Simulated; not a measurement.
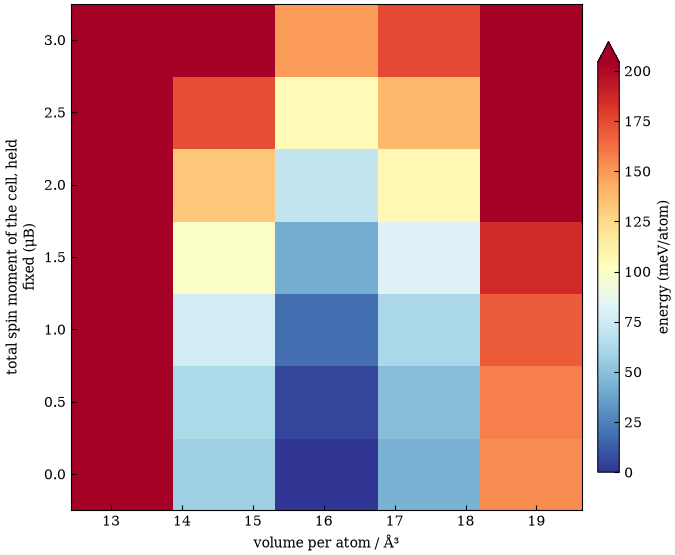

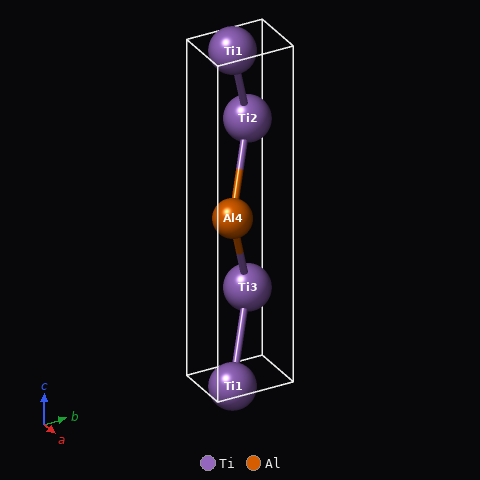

Energy landscape of Ti₃Al (P-6m2, No. 187; 4 atoms in the cell). 
- The energy is mapped over volume and a fixed ferromagnetic moment.
- First axis: volume per atom. Second axis: total spin moment of the cell, held fixed.
- Nothing is relaxed (shape and fractional coordinates fixed).
- The scan uses a 5 × 7 grid.
- Points are written as (first, second).
- Energies: meV/atom, counted from the lowest grid point.
- The moment is held fixed and parallel; antiferromagnetic orders weren't tried.
- All numbers below come from DFT LDA, scalar-relativistic, plane waves, PAW. Settings: cutoff 520 eV, k-mesh 18×18×6 in the order of the run's cell vectors, gaussian smearing 0.15 eV.

In the figure: one coloured cell a grid point, one colour for all values above the top of the scale. The second picture is the structure at the lowest point.

Describe this landscape.

Answer. The lowest grid point is at (16.04 Å³, 0.0 μB). It lies on the edge of the map, which is a mirror line here (the non-magnetic state). The highest grid point, (13.15 Å³, 3.0 μB), lies 450 meV/atom above the lowest.

The whole map (35 points run) took 12 min on 4 threads of Arm Neoverse V2, on a shared host.

PAW datasets: the set soft_1.
